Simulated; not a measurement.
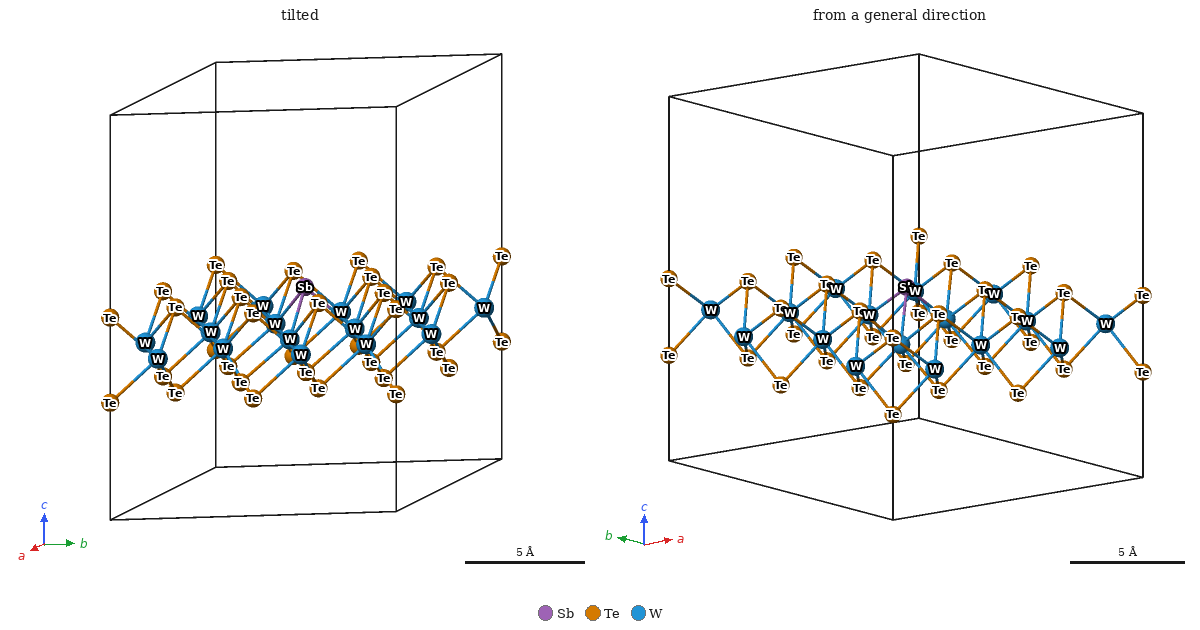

Ball-and-stick drawing of the structure, looking slightly off an axis and from a general direction. Thin lines show the supercell, with boundary atoms drawn in all their periodic places. The host is Te$_{2}$W, in a cell of 36 sites, and the cell is neutral.

Q: Name the defect and give its surroundings.

A: Antimony on a tellurium site (a substitutional impurity). It is bonded to three W in a trigonal pyramidal arrangement at about 2.7 to 2.8 Å. Some metal-metal contacts may not be counted.

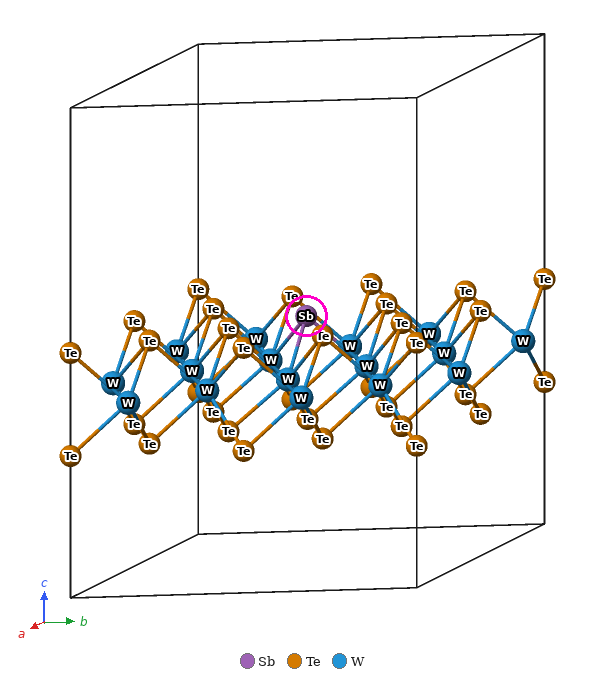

The same cell with a ring at the defect's site.

Origin of the cell: a structure listed in the Materials Project, repeated into a supercell with a point defect put in. Earlier steps of the study, as a rule a relaxation of our own, may have changed the cell and positions, so they can lie some per cent off the listed ones. It was set up as input for a calculation with the program.

Cost: the PBE+D3(BJ) relaxation behind this (36 atoms in its input) was stopped at its time limit after 36 min of wall time on 4 threads of Arm Neoverse V2, with a peak memory of 8.3 GiB. The machine was shared, so the time is rough. The program was a development build.
